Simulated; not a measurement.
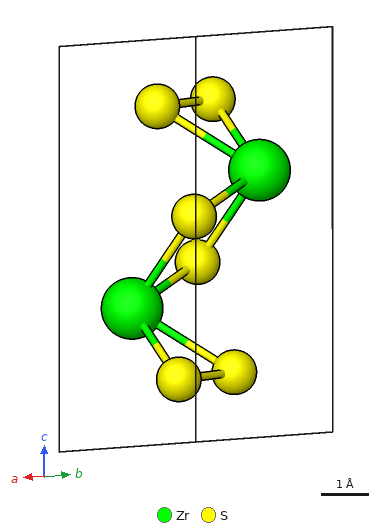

This ball-and-stick model is shown along [110]. Thin lines show the conventional unit cell, with boundary atoms drawn in all their periodic places.

Edges and angles: a = 5.067 Å, b = 3.604 Å, c = 8.732 Å, α = 90.00°, β = 97.19°, γ = 90.00°.

Sticks mark S–S up to 2.44 Å, S–Zr up to 3.27 Å (cut-off distances).

Count the atoms and give the formula.

ZrS3. The cell holds 2 Zr, 6 S, counting shared atoms by their share.

What extended units do the bonds make?

The contacts within bonding distance build ZrS3 layers parallel to (001).

The model was built from a structure listed in the Materials Project. Earlier steps of the study, as a rule a relaxation of our own, may have changed the cell and positions, so they can lie some per cent off the listed ones. It went into a calculation with the program.

At this level of theory the run's own cell isn't at rest (compressed, at 4 GPa), so its distances can differ from those at equilibrium, the more so the softer the solid.

Time and hardware: a run of the calculation behind this (8 atoms in its input, 2 SCF iterations) took 52 s (wall time) on 2 threads of Intel Xeon 6975P-C (Granite Rapids), with a peak memory of 0.95 GiB. The host was shared, and the program was a development build.
